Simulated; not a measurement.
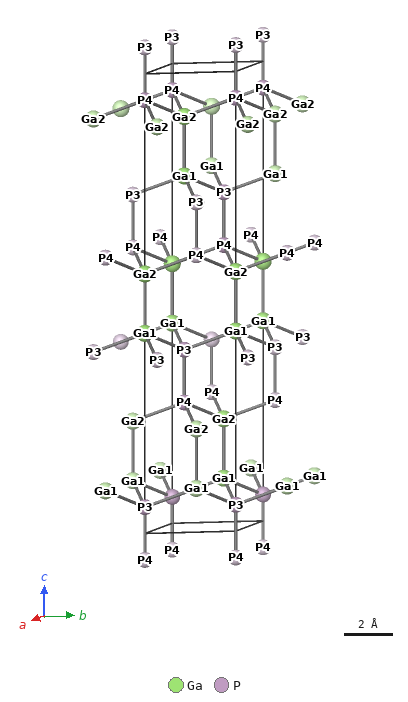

Fig. 1: The input geometry of run A (ball-and-stick view of the cell 3 times as large as that of the calculation, set on its symmetry axes, seen slightly off an axis; neighbours outside the cell are drawn fainter; atoms are numbered from 1 in the order of the input). Near neighbours in the crystal (not all of them lie inside the picture): Ga has 1 Ga at 2.49 Å and 3 P at 2.40 Å; P has 3 Ga at 2.40 Å and 1 P at 2.21 Å.

**Two runs on GaP**

System: GaP (R-3m, 4 atoms in the cell).
Method of run A: DFT PBE, scalar-relativistic, plane waves, PAW, no spin polarisation.

The structure derives from a Materials Project entry. Text and figures count atoms from 1; the logs count them from 0 in places.

The input, run A:
```yaml
crystal:
  lattice:
    - [1.9430151755, 1.1218003346, 6.4308101003]
    - [-1.9430151755, 1.1218003346, 6.4308101003]
    - [0.0, -2.2436006692, 6.4308101003]
  atoms:
    - { symbol: Ga, position: [0.435372, 0.435372, 0.435372] }
    - { symbol: Ga, position: [0.564628, 0.564628, 0.564628] }
    - { symbol: P, position: [0.057389, 0.057389, 0.057389] }
    - { symbol: P, position: [0.942611, 0.942611, 0.942611] }
basis:
  ecutwfc: 420
kpoints:
  mp_grid: { grid: [9, 9, 9] }
hamiltonian:
  xc: pbe
scf:
  occupations: { method: gaussian, width: 0.02 }
output:
  forces: true
  stress: true
  eigenvalues: true
relax:
  adjacent_minimum: "off"
  f_tol: 0.005
  max_steps: 80
  cell: { stress_tol: 0.05 }
```

Command:
```bash
dft run input.yaml --threads 1 --pin off --max-ram 2560MiB --backend cpu --events-out ev --progress --plain --runs-dir out
```

Hardware: 1 thread of Arm Neoverse V1, 24 GiB of memory available, shared host.

Output, shortened to warnings, some set-up lines, iterations and results (run A):
```
Basis set: ecut = 420 eV, 1677 PW (Γ), FFT grids on a1−a3, a2−a3, a3, exchange–correlation on 54×54×96 points (8 copies of the dense FFT grid, shifted against one another)
Symmetry: 12 space group operations
k-points: 85 of 729
Initial density: superposition of atomic densities (neutral atoms: chi_scale 0, normalization atom), corrected by the library's trained network
[...]
SCF iter   1: F=—  HF=-9078.601968 eV  |F-HF|=—  |Δ(HF+E_count)|=         —  Δρ=2.72e-3  dr2=2.11e-2  ethr=1.77e-3  ⟨swp⟩=7.0  Hψ=9930  notcnv=0
SCF iter   2: F=—  HF=-9078.595321 eV  |F-HF|=—  |Δ(HF+E_count)|=   6.65e-3  Δρ=1.06e-3  dr2=1.29e-3  ethr=5.86e-5  ⟨swp⟩=4.0  Hψ=4923  notcnv=0
SCF iter   3: F=—  HF=-9078.595150 eV  |F-HF|=—  |Δ(HF+E_count)|=   1.71e-4  Δρ=4.93e-4  dr2=2.37e-4  ethr=3.59e-6  ⟨swp⟩=2.0  Hψ=3579  notcnv=0
SCF iter   4: F=—  HF=-9078.595154 eV  |F-HF|=—  |Δ(HF+E_count)|=   4.59e-6  Δρ=2.47e-4  dr2=5.79e-5  ethr=6.57e-7  ⟨swp⟩=2.0  Hψ=3400  notcnv=0
SCF iter   5: F=—  HF=-9078.595216 eV  |F-HF|=—  |Δ(HF+E_count)|=   6.15e-5  Δρ=6.37e-5  dr2=3.95e-6  ethr=1.61e-7  ⟨swp⟩=2.0  Hψ=2594  notcnv=0
[... 24 lines ...]
SCF iter   3: F=—  HF=-9078.595596 eV  |F-HF|=—  |Δ(HF+E_count)|=  1.53e-10  Δρ=8.54e-7  dr2=6.20e-10  ethr=3.59e-12  ⟨swp⟩=2.0  Hψ=2985  notcnv=0
SCF iter   4: F=—  HF=-9078.595596 eV  |F-HF|=—  |Δ(HF+E_count)|=  5.20e-10  Δρ=3.07e-7  dr2=8.19e-11  ethr=1.72e-12  ⟨swp⟩=2.0  Hψ=2535  notcnv=0
SCF iter   5: F=-9078.595596 eV  HF=-9078.595596 eV  |F-HF|=3.64e-12  |Δ(HF+E_count)|=  6.18e-11  Δρ=1.61e-7  dr2=1.60e-11  ethr=1.00e-12  ⟨swp⟩=6.0  Hψ=7714  notcnv=0
SCF 5 converged in 5 iterations: F = -9078.595596 eV  dr2 = 1.60e-11
relax step   5: F+E_penalty+E_count = -9078.59559586 eV  Δ(F+E_penalty+E_count) = +3.721e-6 eV  max|allowed force component| = 1.215e-3 eV/Å  Δτ_max = 0.0000 Å  P = -0.002 …
basis re-selected at this cell: Δ(F+E_penalty+E_count) = +3.721e-6 eV, ΔP = +0.000 GPa vs the last step (what re-selecting the basis moved, of the pressure what is left beyond the Pulay correction that the steps carried, after the strain that the cell walked since its last selection, with what the …
SCF converged after 5 iterations
Free energy (F): -9078.595596 eV
Harris-Foulkes:  -9078.595596 eV  (|F-HF|=3.64e-12)
Internal energy: -9078.595596 eV  (E = F + TS)
E sigma→0 (E₀):  -9078.595596 eV
Fermi energy:    7.425714 eV
--- Per-component energies (eV) ---
  E_band       = -126.594111
  E_kinetic    = 371.164303
  E_local      = -4520.632478  (includes V_loc(G=0)·N_el)
  E_nonlocal   = 915.356303
  E_hartree    = 2089.723332
  E_xc         = -261.008613
  E_vxc        = -237.230501  (∫ρ·V_xc dr)
  E_paw        = -5114.689941  (= ΣΔE_a)
  E_vpaw       = -834.698392  (= ΣTr[D̂ρ^β])
  E_aug_tail   = -0.000208  (compensation charges beyond the density's cutoff)
  E_ewald      = -2558.508293
  E_smearing   = -0.000000  (= −TS)
  E_closure    = 0.000000  (closes the sum)
  Σ components = -9078.595596   (vs F -9078.595596, Δ=0.00e0)
--- Forces (eV/Å), atoms counted from 1 ---
  atom   1  Ga     0.00000000    -0.00000000    -0.00070060
  atom   2  Ga     0.00000000     0.00000000     0.00070060
  atom   3  P     -0.00000000     0.00000000     0.00121497
  atom   4  P      0.00000000     0.00000000    -0.00121497
  max |Σ_I F_I| component: 1.16e-17 eV/Å
--- Stress (GPa, compression-positive) ---
       -0.005001       0.000000       0.000000
        0.000000      -0.005001       0.000000
        0.000000       0.000000       0.004957
  P = ⅓ Tr σ = -0.0017 GPa (-0.017 kbar)
--- Relaxed structure (4 steps of the walk, 4 accepted, 1 SCFs on fresh bases) ---
  F+E_penalty+E_count = -9078.59559586 eV   max|allowed force component| = 1.215e-3 eV/Å   (the final SCF, on the basis selected at the relaxed cell)
  cell:  # Å, volume = 84.0917 Å³
    - [1.9423064043899754, 1.1213911254232865, 6.4346842809673515]
    - [-1.9423064043899754, 1.1213911254232865, 6.4346842809673515]
    - [-2.024487547865709e-33, -2.242782250846572, 6.4346842809673515]
  atoms:
    - { symbol: Ga, position: [0.4355819192398602, 0.4355819192398602, 0.4355819192398602] }
[...]
```

The input of run B differs as follows (lines with − go, lines with + come):
```diff
+  ecutrho_ratio: 9
+  dispersion: d3bj
```

How does run B compare with run A?

The total energies belong to different models, so their difference says nothing on which is more stable or more accurate. The gap on the mesh goes from 0.93 to 0.88 eV. The volume per atom goes from 21.02 to 20.29 Å³. The SCF takes 27 iterations over all geometry steps against 24.

Output, shortened to warnings, some set-up lines, iterations and results (run B):
```
Basis set: ecut = 420 eV, 1677 PW (Γ), FFT grids on a1−a3, a2−a3, a3, exchange–correlation on 80×80×144 points (8 copies of the dense FFT grid, shifted against one another)
Symmetry: 12 space group operations
k-points: 85 of 729
Initial density: superposition of atomic densities (neutral atoms: chi_scale 0, normalization atom), corrected by the library's trained network
[...]
SCF iter   1: F=—  HF=-9079.819615 eV  |F-HF|=—  |Δ(HF+E_count)|=         —  Δρ=2.72e-3  dr2=2.11e-2  ethr=1.77e-3  ⟨swp⟩=7.0  Hψ=9934  notcnv=0
SCF iter   2: F=—  HF=-9079.812952 eV  |F-HF|=—  |Δ(HF+E_count)|=   6.66e-3  Δρ=1.07e-3  dr2=1.29e-3  ethr=5.86e-5  ⟨swp⟩=4.0  Hψ=4935  notcnv=0
SCF iter   3: F=—  HF=-9079.812776 eV  |F-HF|=—  |Δ(HF+E_count)|=   1.76e-4  Δρ=4.93e-4  dr2=2.36e-4  ethr=3.59e-6  ⟨swp⟩=2.0  Hψ=3578  notcnv=0
SCF iter   4: F=—  HF=-9079.812779 eV  |F-HF|=—  |Δ(HF+E_count)|=   3.90e-6  Δρ=2.47e-4  dr2=5.79e-5  ethr=6.57e-7  ⟨swp⟩=2.0  Hψ=3400  notcnv=0
SCF iter   5: F=—  HF=-9079.812848 eV  |F-HF|=—  |Δ(HF+E_count)|=   6.87e-5  Δρ=6.36e-5  dr2=3.95e-6  ethr=1.61e-7  ⟨swp⟩=2.0  Hψ=2594  notcnv=0
[... 27 lines ...]
SCF iter   4: F=—  HF=-9079.836945 eV  |F-HF|=—  |Δ(HF+E_count)|=   4.64e-8  Δρ=1.60e-6  dr2=2.77e-9  ethr=4.77e-11  ⟨swp⟩=2.1  Hψ=3427  notcnv=0
SCF iter   5: F=—  HF=-9079.836945 eV  |F-HF|=—  |Δ(HF+E_count)|=   3.99e-9  Δρ=7.30e-7  dr2=6.24e-10  ethr=7.68e-12  ⟨swp⟩=2.0  Hψ=3421  notcnv=0
SCF iter   6: F=-9079.836945 eV  HF=-9079.836945 eV  |F-HF|=4.73e-11  |Δ(HF+E_count)|=  5.86e-10  Δρ=1.82e-7  dr2=3.42e-11  ethr=1.00e-12  ⟨swp⟩=4.7  Hψ=9941  notcnv=0
SCF 5 converged in 6 iterations: F = -9079.836945 eV  dr2 = 3.42e-11
relax step   5: F+E_penalty+E_count = -9079.83694530 eV  Δ(F+E_penalty+E_count) = +6.328e-4 eV  max|allowed force component| = 3.387e-4 eV/Å  Δτ_max = 0.0000 Å  P = +0.002 …
basis re-selected at this cell: Δ(F+E_penalty+E_count) = +6.328e-4 eV, ΔP = -0.002 GPa vs the last step (what re-selecting the basis moved, of the pressure what is left beyond the Pulay correction that the steps carried, after the strain that the cell walked since its last selection, with what the …
SCF converged after 6 iterations
Free energy (F): -9079.836945 eV
Harris-Foulkes:  -9079.836945 eV  (|F-HF|=4.73e-11)
Internal energy: -9079.836945 eV  (E = F + TS)
E sigma→0 (E₀):  -9079.836945 eV
Fermi energy:    7.842139 eV
--- Per-component energies (eV) ---
  E_band       = -113.766470
  E_kinetic    = 373.279834
  E_local      = -4476.883424  (includes V_loc(G=0)·N_el)
  E_nonlocal   = 915.304480
  E_hartree    = 2073.501589
  E_xc         = -262.084800
  E_vxc        = -238.660022  (∫ρ·V_xc dr)
  E_paw        = -5114.240886  (= ΣΔE_a)
  E_vpaw       = -833.810699  (= ΣTr[D̂ρ^β])
  E_aug_tail   = -0.000001  (compensation charges beyond the density's cutoff)
  E_ewald      = -2587.448847
  E_disp       = -1.264890  (pairwise vdW)
  E_smearing   = -0.000000  (= −TS)
  E_closure    = 0.000000  (closes the sum)
  Σ components = -9079.836945   (vs F -9079.836945, Δ=0.00e0)
--- Forces (eV/Å), atoms counted from 1 ---
  atom   1  Ga    -0.00000000     0.00000000    -0.00033870
  atom   2  Ga     0.00000000    -0.00000000     0.00033870
  atom   3  P     -0.00000000     0.00000000     0.00024934
  atom   4  P      0.00000000    -0.00000000    -0.00024934
  max |Σ_I F_I| component: 6.94e-18 eV/Å
--- Stress (GPa, compression-positive) ---
        0.009732       0.000000       0.000000
        0.000000       0.009732      -0.000000
        0.000000      -0.000000      -0.014873
  P = ⅓ Tr σ = 0.0015 GPa (0.015 kbar)
--- Relaxed structure (4 steps of the walk, 4 accepted, 1 SCFs on fresh bases) ---
  F+E_penalty+E_count = -9079.83694530 eV   max|allowed force component| = 3.387e-4 eV/Å   (the final SCF, on the basis selected at the relaxed cell)
  cell:  # Å, volume = 81.1674 Å³
    - [1.917846755757999, 1.1072693407013314, 6.370346642202457]
    - [-1.917846755757999, 1.1072693407013314, 6.370346642202457]
    - [-7.344184695334798e-33, -2.214538681402662, 6.370346642202457]
  atoms:
    - { symbol: Ga, position: [0.43577322786063777, 0.43577322786063777, 0.4357732278606378] }
[...]
```

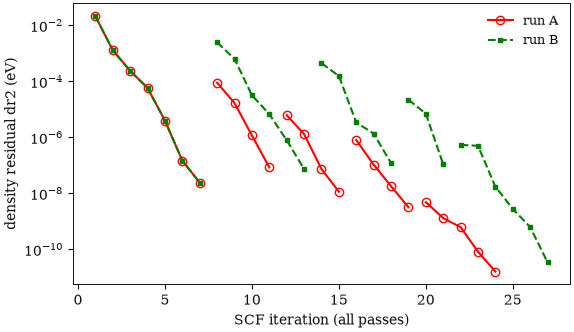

Fig. 2: Convergence of the two runs: density residual dr2 against the SCF iteration. A break in a curve parts two SCF passes. Run A takes 24 iterations in all, and run B takes 27.

The two runs side by side:

| quantity | run A | run B |
| --- | --- | --- |
| outcome | converged | converged |
| free energy per atom (eV) | −2269.6489 | −2269.9592 |
| gap on the mesh (eV) | 0.93 | 0.88 |
| pressure (GPa) | 0.00 | 0.00 |
| volume per atom (Å³) | 21.02 | 20.29 |
| largest force (eV/Å) | 0.001 | 0.000 |
| SCF iterations | 24 | 27 |
| irreducible k-points | 85 | 85 |
| wall time (shared host) | 46 s | 50 s |
